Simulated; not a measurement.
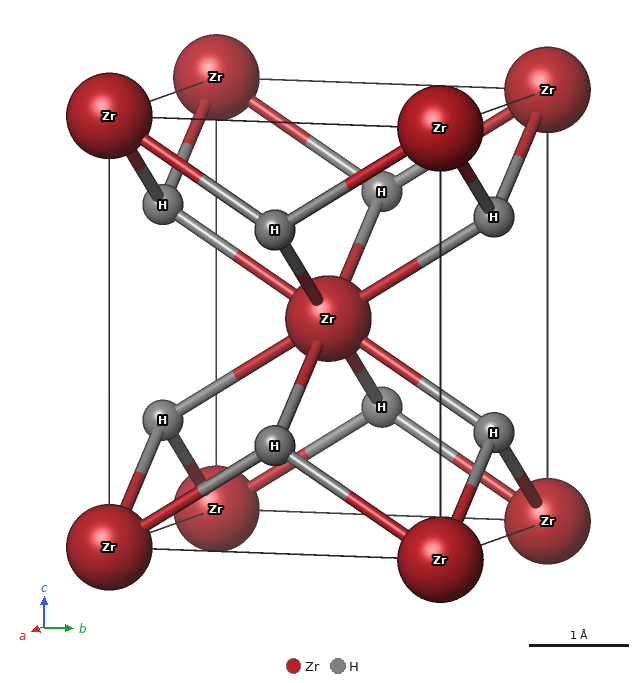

An orthographic ball-and-stick view of the structure, slightly off an axis. One conventional unit cell is outlined, and atoms on its boundary appear in each equivalent place. Cell: a = 3.54 Å, b = 3.54 Å, c = 4.41 Å, α = 90.00°, β = 90.00°, γ = 90.00°.

Origin of the cell: a structure listed in the Materials Project. Earlier steps of the study may have refined or changed the cell and positions. A calculation with the program used it as input.

### Caption:

The formula is ZrH₂. The structure has I4/mmm (No. 139) symmetry and a body-centred tetragonal lattice. In the cell are 2 Zr, 4 H, which makes 2 formula units. Around each Zr lie eight H in a distorted cubic arrangement at about 2.1 Å. H is coordinated by four Zr in a distorted tetrahedral arrangement at about 2.1 Å. Not all metal-metal contacts are counted. The bonds build a three-dimensional framework.

The calculation: DFT r2SCAN, scalar-relativistic, plane waves, PAW, with a 500 eV plane-wave basis, k-points about 0.14 Å⁻¹ apart, Gaussian smearing of 0.1 eV, no spin polarisation.

### What is the band gap, if any?

A metal: bands cross the Fermi level.

### State the Bader charges by element.

Zr +1.59 e; H -0.80 e.

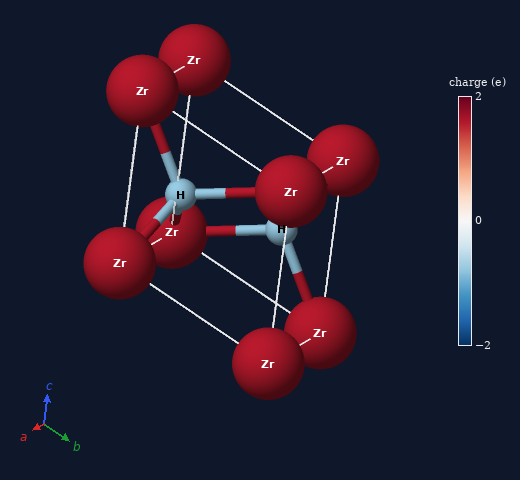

The atoms coloured by those charges. The run's cell of 3 atoms is drawn, so axes and origin can differ from the first picture.

### Has the structure come to rest?

No. All forces vanish to within 0.01 eV/Å. The pressure is -0.7 GPa, so the cell would contract.

A run of the r2SCAN single point behind this (3 atoms in its input) took 77 s on one thread of Intel Xeon Platinum 8259CL (Skylake/Cascade Lake), with a peak memory of 0.62 GiB. The command was `dft run input.yaml --threads 1 --pin off --max-ram 2560MiB --backend cpu --events-out ev --progress --plain --runs-dir out`. The host was shared, so the time is rough. The program was a development build.
